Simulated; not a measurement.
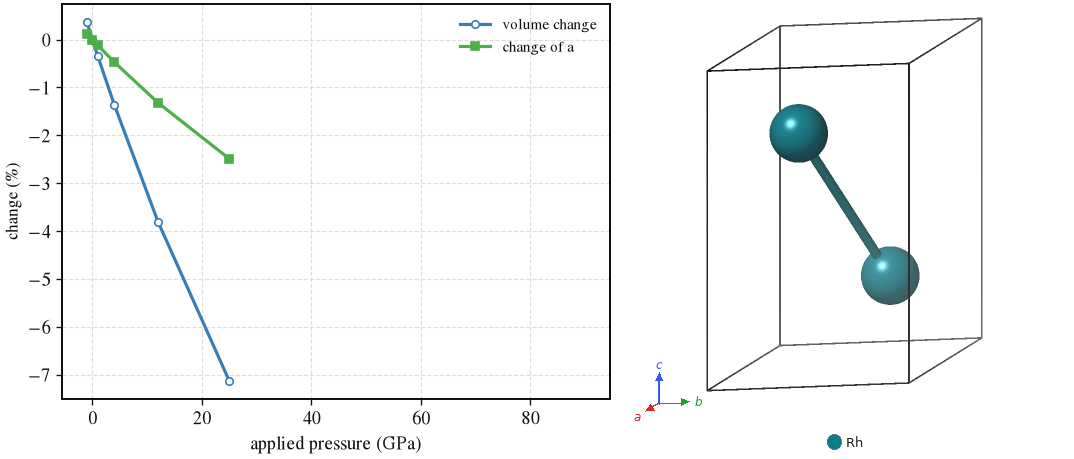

The plot gives the computed volume change and change of a against applied pressure for Rh, space group P6_3/mmc (No. 194). The conventional cell is drawn beside the plot.

Starting cell:
```yaml
crystal:
  lattice:
    - [2.70360, 0.00000, 0.00000]
    - [-1.35180, 2.34140, 0.00000]
    - [0.00000, 0.00000, 4.34860]
  atoms:
    - { symbol: Rh, position: [0.66667, 0.33333, 0.75000] }
    - { symbol: Rh, position: [0.33333, 0.66667, 0.25000] }
```

Computed with an electronic-structure code: volume, enthalpy and cell of a crystal along a series of hydrostatic pressures at zero temperature, keeping its symmetry; changes are against the given cell; the k mesh follows the cell and the gap; plane waves with PAW datasets, Γ-centred k mesh. Level: r2SCAN, no spin polarisation.

wave cutoff 500 eV; occupations Gaussian; k mesh at zero pressure 18×18×10; smearing width at zero pressure 0.1 eV.

The change of b equals the change of a.

The points at applied pressure 50 GPa and 90 GPa are left out of the plot. What values does the calculation give there?

```csv
applied pressure (GPa),volume change (%),change of a (%)
50,-12.08,-4.30
90,-17.79,-6.46
```

Limits of the calculation: far from the equilibrium volume.

Run times: 8 timed runs behind this (inputs of 2 atoms) needed 46 to 72 s of wall time each (median 59 s), on one thread of Arm Neoverse V1 or Intel Xeon Platinum 8375C (Ice Lake). Among them: r2SCAN cell relaxation, 59 s. Launch command: `dft run input.yaml --threads 1 --pin off --max-ram 2560MiB --backend cpu --events-out ev --progress --plain --runs-dir out`. The hosts were shared, and the program was a development build.
